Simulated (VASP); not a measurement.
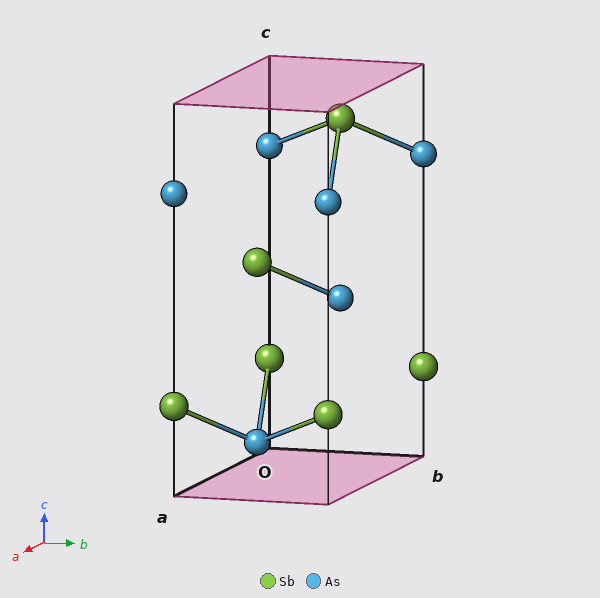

Crystal: SbAs, a cell listed in the Materials Project, as set up for an electronic-structure calculation. Every member of one family of equally spaced planes, hx + ky + lz = a whole number, that cuts the unit cell is shaded (one member passes through the origin O). All values are computed from the atomic coordinates in the standard setting (tolerance 0.002 Å).

a = 4.065 Å, b = 4.065 Å, c = 11.150 Å, α = 90.00°, β = 90.00°, γ = 120.00°.

### Index the planes.

(0 0 1), in four indices (0 0 0 1); the opposite sign names the same planes. The member next to the origin meets the axes a never, b never, c at 1.

### What is the spacing?

d = 11.150 Å.

### Which atoms of the cell lie in these planes (within 0.03 Å)?

No atom.

Run time: the PBE single point behind this (2 atoms in its input) took 31 s on one MPI rank of Intel Xeon Platinum 8488C (Sapphire Rapids). Launch command: `mpirun -np 1 vasp_std > vasp.out`. The host was shared, so the time is rough.
